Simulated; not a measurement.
System: zincblende CdTe, space group F-43m, 2 atoms in the primitive cell, in a cell relaxed beforehand; cubic a = 6.556 Å. Here all lengths are changed by ±0.5 %, and the atoms are carried along without relaxing. Level of theory: r2SCAN, all-electron LAPW, no spin polarisation, no spin-orbit coupling, 6×6×6 k mesh, fixed occupations.

Unstrained, the conduction levels that are followed lie 1.17 eV (Γ) and 2.21 eV (L) above the valence top at Γ.

### How will the band edges respond?

For each 1 % of strain: −96 meV at Γ and −36 meV at L. Over dlnV = 3 % that gives deformation potentials of −3.2 eV at Γ and −1.2 eV at L, against the valence top.

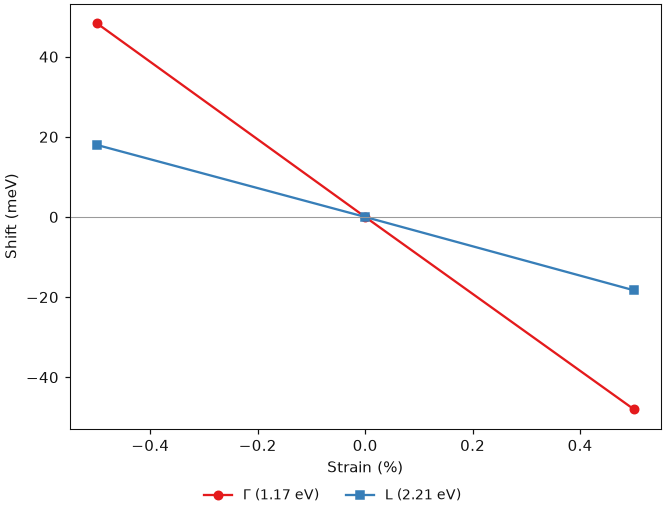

Shifts of the lowest conduction level at the points named, against the centre of the valence top at Γ (unstrained energies in the legend).

Spin-orbit coupling is left out, which matters for Te. LDA, GGA and most meta-GGA functionals understate gaps.

Cost: 3 timed runs behind this (inputs of 2 atoms) took 12 s of wall time each, on one thread of Intel Xeon 6975P-C (Granite Rapids). The hosts were shared, so the times are rough. The program was a development build.
